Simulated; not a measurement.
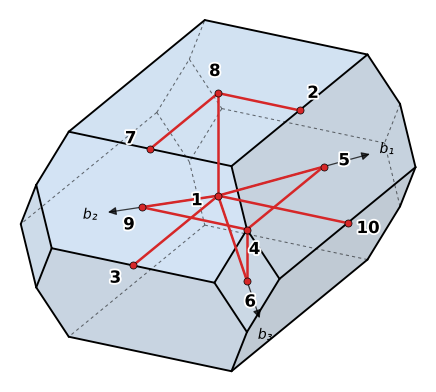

Crystal: Pt2W, the input geometry of an electronic-structure calculation (not necessarily at equilibrium). The first Brillouin zone of a body-centred orthorhombic lattice (oI; extended symbol oI1) is drawn with its special points numbered. The drawing is computed from the coordinates (standard cell, symmetry found to 0.002 Å).

a = 2.773 Å, b = 3.964 Å, c = 8.307 Å, α = 90.00°, β = 90.00°, γ = 90.00°.

Labels and path follow the convention of Hinuma et al. (2017), as computed by seekpath; the arrows show the directions of the reciprocal primitive vectors b₁, b₂, b₃, in which coordinates are given.

Give the label and coordinates of each numbered point.

```
no.  label             coordinates
  1      Γ               (0, 0, 0)
  2     U₀  (0.693, 0.307, −0.307)
  3     Σ₀  (−0.278, 0.278, 0.278)
  4      W         (1/4, 1/4, 1/4)
  5      S             (1/2, 0, 0)
  6      T             (0, 0, 1/2)
  7     F₂  (0.278, 0.722, −0.278)
  8      X        (1/2, 1/2, −1/2)
  9      R             (0, 1/2, 0)
 10     Y₀  (0.307, −0.307, 0.307)
```

The run behind this (3 atoms in its input) took 15 min of wall time on one thread (processor not recorded). The command was `dft run input.yaml --threads 1 --pin off --max-ram 4096MiB --backend cpu --events-out ev --progress --plain --runs-dir out`. The program was a development build.
